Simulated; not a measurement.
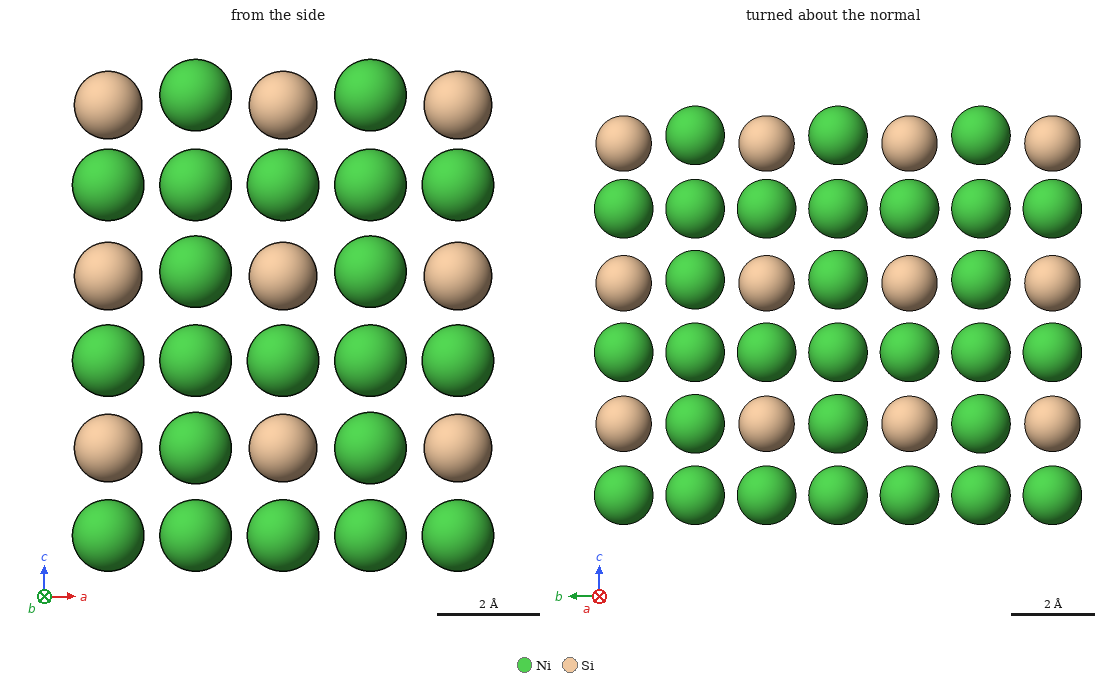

A spheres-only picture of a periodic slab, seen from the side and turned about the normal. The surface normal points up in side views; the vacuum is left out. 2×3 cells are drawn in the plane, with atoms at the edges repeated.

The cell holds 3 Si, 9 Ni. The slab was cut from bulk SiNi3 (Pm-3m).

**Give the termination of both faces.**

The top face ends in Ni and Si, the bottom face in Ni. The faces differ, so the slab can carry a dipole.

**What is the thickness of the slab?**

About 9 Å from the lowest to the highest atom.

**What is the stacking of atomic planes, top to bottom?**

Six planes: SiNi / Ni / SiNi / Ni / SiNi / Ni.

**What facet is shown?**

(1 0 0).

The calculation used DFT PBEsol, scalar-relativistic, plane waves, PAW, with plane waves up to 420 eV, k-grid 8×8×1, Gaussian smearing of 0.1 eV, no spin polarisation (a spin-restricted run, not always the ground state).

**State the work functions.**

4.47 eV at the top and 5.12 eV at the bottom.

The model was built from a structure based on an entry of the Crystallography Open Database, from which, or from its relaxed cell, a slab was cut. The atoms were relaxed in a fixed cell with DFT PBEsol, scalar-relativistic, plane waves, PAW, but for six held in place.

Some atoms or directions were held in place while the rest relaxed, and force components of up to 0.8 eV/Å remain.

Time and hardware: a run of the PBEsol relaxation behind this (12 atoms in its input) took 1.7 min (wall time) on 4 threads of Arm Neoverse V1, with a peak memory of 1.1 GiB. The command was `dft run input.yaml --threads 4 --pin off --max-ram 10240MiB --backend cpu --events-out ev --progress --plain --runs-dir out`. The host was shared with other jobs. The program was a development build.
